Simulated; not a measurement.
# Run report: WS$_{2}$, single-point calculation

- system: WS$_{2}$ (slab, 12 atoms in the cell)
- method: DFT PBE+D3(BJ), scalar-relativistic, plane waves, PAW, no spin polarisation

The structure derives from an entry of the Crystallography Open Database.

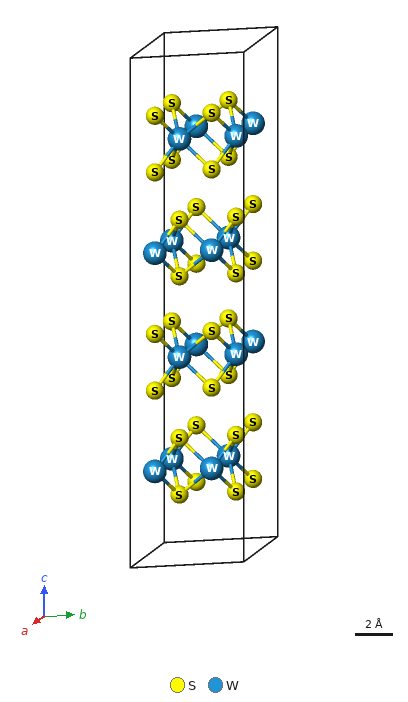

Figure 1. The structure (ball-and-stick view of the 2 × 2 repeat of the cell, with the vacuum cut short, seen slightly off an axis).

### Key numbers

```json
{"quantity": "outcome", "value": "converged"}
{"quantity": "electrons treated", "value": "104"}
{"quantity": "free energy", "value": "−48770.3121 eV"}
{"quantity": "vacuum level above the Fermi level, top face", "value": "4.57 eV"}
{"quantity": "vacuum level above the Fermi level, bottom face", "value": "4.57 eV"}
{"quantity": "Fermi energy", "value": "−4.572 eV"}
{"quantity": "gap on the k-point mesh", "value": "1.04 eV"}
{"quantity": "vacuum level above the Fermi level (upper face)", "value": "4.57 eV"}
{"quantity": "largest force (length of the vector)", "value": "0.052 eV/Å"}
{"quantity": "hardware", "value": "8 threads of AMD EPYC (Zen 5), 64 GiB of memory available, shared host"}
{"quantity": "wall time", "value": "2.5 s (CPU time 12 s)"}
{"quantity": "peak memory", "value": "1.7 GiB"}
```

### Remarks

Spin–orbit coupling is left out, which matters for W.

### Input
```yaml
crystal:
  lattice:
    - [3.1537892971, 0.0, 0.0]
    - [-1.5768946485, 2.7312616495, 0.0]
    - [0.0, 0.0, 68.7295147423]
  atoms:
    - { symbol: S, position: [0.3333333333, 0.6666666667, 0.3445736344] }
    - { symbol: W, position: [0.6666666667, 0.3333333333, 0.3674882414] }
    - { symbol: S, position: [0.3333333333, 0.6666666667, 0.3904028484] }
    - { symbol: S, position: [0.6666666667, 0.3333333333, 0.4329148068] }
    - { symbol: W, position: [0.3333333333, 0.6666666667, 0.4558294138] }
    - { symbol: S, position: [0.6666666667, 0.3333333333, 0.4787440208] }
    - { symbol: S, position: [0.3333333333, 0.6666666667, 0.5212559792] }
    - { symbol: W, position: [0.6666666667, 0.3333333333, 0.5441705862] }
    - { symbol: S, position: [0.3333333333, 0.6666666667, 0.5670851932] }
    - { symbol: S, position: [0.6666666667, 0.3333333333, 0.6095971516] }
    - { symbol: W, position: [0.3333333333, 0.6666666667, 0.6325117586] }
    - { symbol: S, position: [0.6666666667, 0.3333333333, 0.6554263656] }
  periodic: [true, true, false]
basis:
  ecutwfc: 420
kpoints:
  mp_grid: { grid: [6, 6, 1] }
hamiltonian:
  xc: pbe
  dispersion: d3bj
scf:
  occupations: { method: gaussian, width: 0.1 }
output:
  forces: true
  stress: true
  eigenvalues: true
```

Command:
```bash
dft run input.yaml --threads 8 --pin off --max-ram 22528MiB --backend cpu --events-out ev --progress --plain --runs-dir out
```

### Output
```
Engine: dft, x86_64-unknown-linux-gnu
Pseudopotentials: kind: paw
Pseudopotential: S, paw, valence charge 6, recommended cutoff 420 eV (normal), S.paw
Pseudopotential: W, paw, valence charge 14, recommended cutoff 420 eV (normal), W.paw
Functional definition: PBE
  parameter kappa = 0.804
  parameter beta = 0.06672455060314922
  exchange = pbe_x(kappa = kappa, mu = beta*pi^2/3)
  correlation = pbe_c(beta = beta)
Crystal: 12 atoms, lattice volume = 592.024 Å³
Basis set: ecut = 420 eV, 11461 PW (Γ), exchange–correlation on 48×48×960 points (8 copies of the dense FFT grid, shifted against one another)
Bands: 64, of which v1, the nominal top of the filled ones, is band 52 counted from 1 (51 counted from 0)
Symmetry: 12 space group operations
Space group: P-3m1 (ITA 164), of the structure as read, at distance tolerance 8.4e-5 Å
k-points: 7 of 36
Non-local potential: S, projectors of the file, l = 0: 2, l = 1: 2, l = 2: 2
Non-local potential: W, projectors of the file, l = 0: 3, l = 1: 2, l = 2: 2, l = 3: 1
PAW form: soft (Blöchl's): semilocal exchange-correlation on the pseudo side does not see the compensation charge
PAW one-centre angular grid: S, 110 points (default); XC on 64 Gauss nodes
PAW one-centre angular grid: W, 590 points (default); XC on 64 Gauss nodes
Initial density: superposition of atomic densities (neutral atoms: chi_scale 0, normalization atom), corrected by the library's trained network
Initial wavefunctions: pseudopotential atomic-orbital guess
Functional: x = pbe(κ = 0.804, μ = 0.2195149727645171), c = pbe(β = 0.06672455060314922)
SCF iter   1: F=—  HF=-48770.288844 eV  |F-HF|=—  |Δ(HF+E_count)|=         —  Δρ=3.24e-3  dr2=7.41e-2  ethr=1.77e-3  ⟨swp⟩=10.1  Hψ=2812  notcnv=0
preconditioner: auto → Resta (q_TF=auto, 2.042 Å⁻¹)  ε∞=3.4  [insulator: Δε(μ)=1.004 eV  Ē_g=8.436 eV  σ=0.100 eV  W_gap=1.00  n_scr=44 (ndim 8)  ℏωp=12.9 eV  f_vac=0.638  D(μ)=0.00/eV (n_scr^D=0)  ε∞_Penn≈3.4  vacuum switching on, ρ_ref=5.2e-3 e/Å³]
SCF iter   2: F=—  HF=-48770.306428 eV  |F-HF|=—  |Δ(HF+E_count)|=   1.76e-2  Δρ=1.92e-3  dr2=4.09e-2  ethr=7.12e-5  ⟨swp⟩=3.4  Hψ=1176  notcnv=0  defer=11
SCF iter   3: F=—  HF=-48770.307212 eV  |F-HF|=—  |Δ(HF+E_count)|=   7.83e-4  Δρ=1.24e-3  dr2=5.28e-3  ethr=3.93e-5  ⟨swp⟩=2.7  Hψ=705  notcnv=0  defer=11
SCF iter   4: F=—  HF=-48770.312142 eV  |F-HF|=—  |Δ(HF+E_count)|=   4.93e-3  Δρ=4.44e-4  dr2=2.24e-3  ethr=5.07e-6  ⟨swp⟩=3.6  Hψ=929  notcnv=0  defer=11
SCF iter   5: F=—  HF=-48770.312364 eV  |F-HF|=—  |Δ(HF+E_count)|=   2.22e-4  Δρ=8.35e-5  dr2=5.94e-5  ethr=2.15e-6  ⟨swp⟩=2.9  Hψ=750  notcnv=0  defer=11
SCF iter   6: F=—  HF=-48770.312120 eV  |F-HF|=—  |Δ(HF+E_count)|=   2.45e-4  Δρ=3.69e-5  dr2=1.16e-5  ethr=5.71e-8  ⟨swp⟩=3.0  Hψ=981  notcnv=0  defer=16
SCF iter   7: F=—  HF=-48770.312125 eV  |F-HF|=—  |Δ(HF+E_count)|=   5.79e-6  Δρ=2.03e-5  dr2=1.87e-5  ethr=1.12e-8  ⟨swp⟩=3.4  Hψ=944  notcnv=0  defer=16
SCF iter   8: F=—  HF=-48770.312124 eV  |F-HF|=—  |Δ(HF+E_count)|=   1.53e-6  Δρ=9.55e-6  dr2=8.28e-7  ethr=1.12e-8  ⟨swp⟩=2.0  Hψ=591  notcnv=0  defer=16
SCF iter   9: F=—  HF=-48770.312124 eV  |F-HF|=—  |Δ(HF+E_count)|=   6.56e-8  Δρ=5.22e-6  dr2=4.46e-7  ethr=7.96e-10  ⟨swp⟩=3.6  Hψ=986  notcnv=0  defer=18
SCF iter  10: F=-48770.312124 eV  HF=-48770.312124 eV  |F-HF|=6.22e-8  |Δ(HF+E_count)|=   6.33e-8  Δρ=2.21e-6  dr2=8.99e-8  ethr=9.62e-11  ⟨swp⟩=17.6  Hψ=3218  notcnv=0
SCF 1 converged in 10 iterations: F = -48770.312124 eV  dr2 = 8.99e-8
  greatest PAW one-centre occupation: 1.000 electrons in one spin orbital (limit 2), on the W atom at site 10 (counted from 0), in its partial waves of l = 0
```

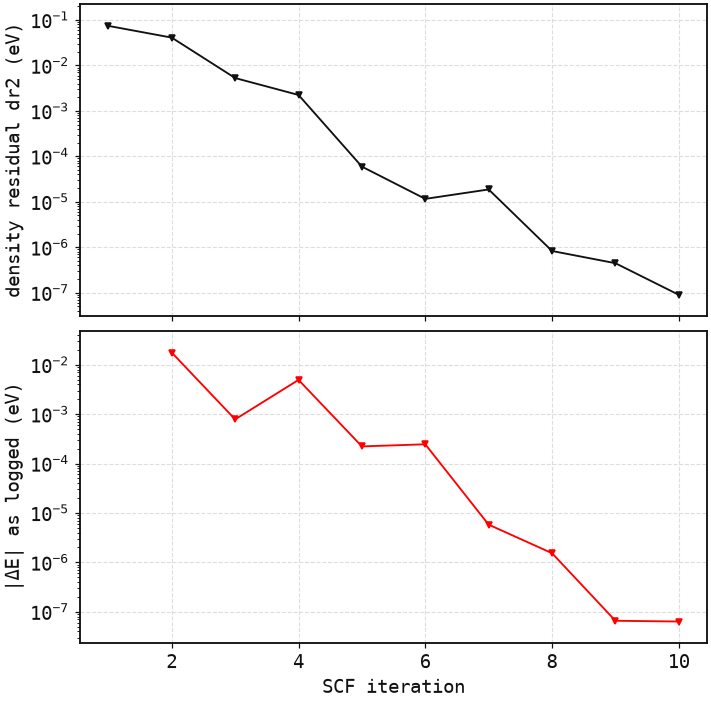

Figure 2. Convergence of the self-consistent field: density residual dr2 and size of the energy change against the SCF iteration. The residual falls almost steadily, with no more than small rises.

```
SCF converged after 10 iterations
Free energy (F): -48770.312124 eV
Harris-Foulkes:  -48770.312124 eV  (|F-HF|=6.22e-8)
Internal energy: -48770.312124 eV  (E = F + TS)
E sigma→0 (E₀):  -48770.312124 eV
Fermi energy:    -4.572095 eV
--- Per-component energies (eV) ---
  E_band       = -2490.712835
  E_kinetic    = 2668.719572
  E_local      = -1055300.887775  (includes V_loc(G=0)·N_el)
  E_nonlocal   = 229.556515
  E_hartree    = 526057.330908
  E_xc         = -1850.142020
  E_vxc        = -1662.202296  (∫ρ·V_xc dr)
  E_paw        = -39052.666577  (= ΣΔE_a)
  E_vpaw       = -540.530441  (= ΣTr[D̂ρ^β])
  E_aug_tail   = -0.000247  (compensation charges beyond the density's cutoff)
  E_ewald      = 518482.608494
  E_disp       = -4.830994  (pairwise vdW)
  E_smearing   = -0.000000  (= −TS)
  E_closure    = 0.000000  (closes the sum)
  Σ components = -48770.312124   (vs F -48770.312124, Δ=0.00e0)
--- Forces (eV/Å), atoms counted from 1 ---
  atom   1  S      0.00000000     0.00000000    -0.05209749
  atom   2  W      0.00000000    -0.00000000     0.03083482
  atom   3  S      0.00000000     0.00000000     0.01896953
  atom   4  S      0.00000000    -0.00000000    -0.00139937
  atom   5  W      0.00000000     0.00000000     0.00133979
  atom   6  S     -0.00000000    -0.00000000     0.00294952
  atom   7  S      0.00000000     0.00000000    -0.00294952
  atom   8  W     -0.00000000    -0.00000000    -0.00133979
  atom   9  S      0.00000000     0.00000000     0.00139937
  atom  10  S      0.00000000    -0.00000000    -0.01896953
  atom  11  W      0.00000000     0.00000000    -0.03083482
  atom  12  S      0.00000000    -0.00000000     0.05209749
  max |Σ_I F_I| component: 2.31e-17 eV/Å
--- 2D stress c σ (N/m, compression-positive) ---
        0.537620      -0.000000       0.000000
       -0.000000       0.537620       0.000000
        0.000000       0.000000       0.000000
  P = ½ c Tr σ = 0.5376 N/m
--- Band table (eV; the first three rows and the last of 7) ---
  k-point 0: bands = ["-79.6039", "-79.6039", "-79.6001", "-79.6001", "-43.9076", "-43.9076", "-43.9036", "-43.9036", "-43.7213", "-43.7213", "-43.7213", "-43.7213", "-43.7168", "-43.7168", "-43.7168", "-43.7168", "-20.6981", "-20.6242", "-20.5331", "-20.4651", "-19.1549", "-19.0054", "-18.8445", "-18.7305", "-12.6774", "-12.3961", "-12.0264", "-11.7058", "-8.7990", "-8.5265", "-8.5265", "-8.5186", "-8.5186", "-8.5086", "-8.5086", "-8.5074", "-8.5074", "-8.2688", "-7.5885", "-7.2954", "-7.2954", "-7.2727", "-7.2727", "-7.2499", "-7.2499", "-7.2385", "-7.2385", "-6.8875", "-6.1533", "-5.6592", "-5.2918", "-5.0837", "-2.7737", "-2.7737", "-2.7731", "-2.7731", "-2.7607", "-2.7607", "-2.7430", "-2.7430", "-2.6978", "-2.6978", "-2.6357", "-2.6357"]
  k-point 1: bands = ["-79.5991", "-79.5991", "-79.5953", "-79.5953", "-43.8905", "-43.8905", "-43.8865", "-43.8865", "-43.8148", "-43.8148", "-43.8103", "-43.8103", "-43.7430", "-43.7430", "-43.7385", "-43.7385", "-20.2419", "-20.1696", "-20.0790", "-20.0108", "-18.9572", "-18.8221", "-18.6808", "-18.5829", "-12.1530", "-11.8881", "-11.5274", "-11.1995", "-9.5654", "-9.5448", "-9.5252", "-9.5021", "-9.4032", "-9.0458", "-8.7311", "-8.5682", "-8.1057", "-8.0908", "-8.0723", "-8.0626", "-7.9201", "-7.8913", "-7.8652", "-7.8514", "-7.3591", "-7.2508", "-7.0204", "-6.6884", "-6.2570", "-6.0626", "-5.9566", "-5.9216", "-3.4606", "-3.3381", "-3.1554", "-3.0736", "-2.9983", "-2.9749", "-2.9074", "-2.8821", "-2.8392", "-2.7181", "-2.6399", "-2.5919"]
  k-point 2: bands = ["-79.5895", "-79.5895", "-79.5858", "-79.5858", "-43.9976", "-43.9976", "-43.9930", "-43.9930", "-43.8563", "-43.8563", "-43.8523", "-43.8523", "-43.7862", "-43.7862", "-43.7817", "-43.7817", "-19.1518", "-19.0924", "-19.0151", "-18.9552", "-18.4907", "-18.3986", "-18.3124", "-18.2579", "-11.7475", "-11.6363", "-11.5018", "-11.4047", "-10.6644", "-10.6471", "-10.6109", "-10.2635", "-10.2502", "-10.0471", "-9.9177", "-9.8390", "-8.8085", "-8.7778", "-8.7444", "-8.7244", "-7.9310", "-7.8076", "-7.6219", "-7.4304", "-7.3174", "-7.2690", "-7.2190", "-7.1879", "-7.0716", "-6.9556", "-6.8654", "-6.8146", "-3.3579", "-3.1882", "-3.1503", "-3.0991", "-3.0366", "-2.9896", "-2.9575", "-2.7246", "-2.2267", "-2.0057", "-1.7429", "-1.5275"]
  k-point 6: bands = ["-79.5823", "-79.5823", "-79.5786", "-79.5786", "-43.9946", "-43.9946", "-43.9900", "-43.9900", "-43.9589", "-43.9589", "-43.9543", "-43.9543", "-43.8305", "-43.8305", "-43.8266", "-43.8266", "-18.0384", "-18.0384", "-18.0212", "-18.0212", "-17.9757", "-17.9757", "-17.9488", "-17.9488", "-11.6475", "-11.5936", "-11.5294", "-11.4837", "-11.1937", "-11.1937", "-11.1472", "-11.1472", "-10.3835", "-10.2946", "-10.2024", "-10.1405", "-9.8067", "-9.8067", "-9.6368", "-9.6368", "-9.1295", "-9.1295", "-8.8943", "-8.8943", "-8.1373", "-8.1373", "-8.0169", "-8.0169", "-5.8052", "-5.7440", "-5.6674", "-5.6078", "-3.7559", "-3.7559", "-3.7488", "-3.7488", "-2.9881", "-2.6701", "-2.2544", "-1.8846", "-1.7208", "-1.7208", "-1.6380", "-1.6380"]
```

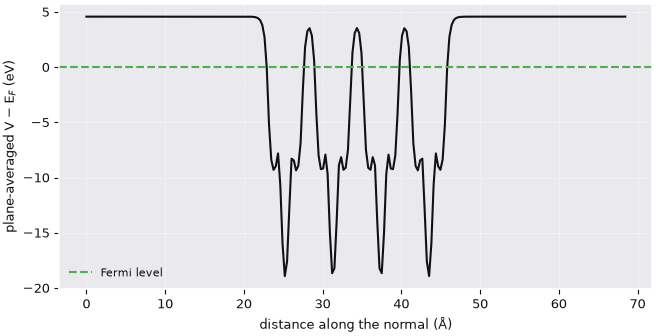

Figure 3. Plane average of the electrostatic potential energy of an electron across the cell, from the Fermi level. The vacuum level lies 4.57 eV above the Fermi level.
